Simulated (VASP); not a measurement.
```xyz
3
Lattice="2.9217 0.0000 0.0000 -1.4609 2.5303 0.0000 0.0000 0.0000 2.8545" Properties=species:S:1:pos:R:3 pbc="T T T"
Be    0.0000    0.0000    0.0000
B     0.0000    1.6869    1.4273
B     1.4609    0.8434    1.4273
```

Space group P6/mmm; a structure from a database of computed crystals, not necessarily the ambient phase.

Level of theory: Kohn-Sham DFT of a periodic cell, PBEsol, VASP PAW PBE potentials, recommended in VASP.

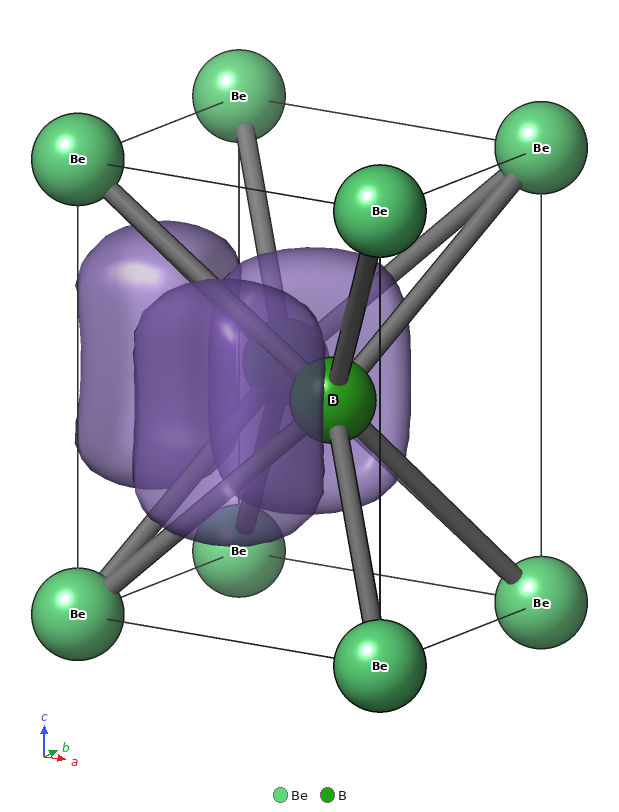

BeB₂. Isosurface of the electron localisation function at 0.65 (purple), seen slightly off an axis. Core shells and regions of very low density are left out. Sticks mark near contacts.

In a PAW calculation such maps are meaningful between the atoms, not at the nuclei.

Where are the electrons localised?

The surface consists of three regions between bonded B–B atoms (shared pairs), counted in one cell of 3 atoms. Any copies at cell faces, edges or corners count once.

Values along the shortest contacts:
B–B (1.69 Å): the ELF peaks at about 0.90 between the atoms. Be–B (2.21 Å): the ELF peaks at about 0.60 in the valence shell of B, 0.9 Å from its nucleus, and is about 0.55 at the midpoint.

Run time: the PBEsol single point behind this (3 atoms in its input) took 3.7 s (wall time) on one MPI rank of Intel Xeon 6975P-C (Granite Rapids). Command: `mpirun -np 1 vasp_std > vasp.out`. The host was shared with other jobs, which can slow a run.
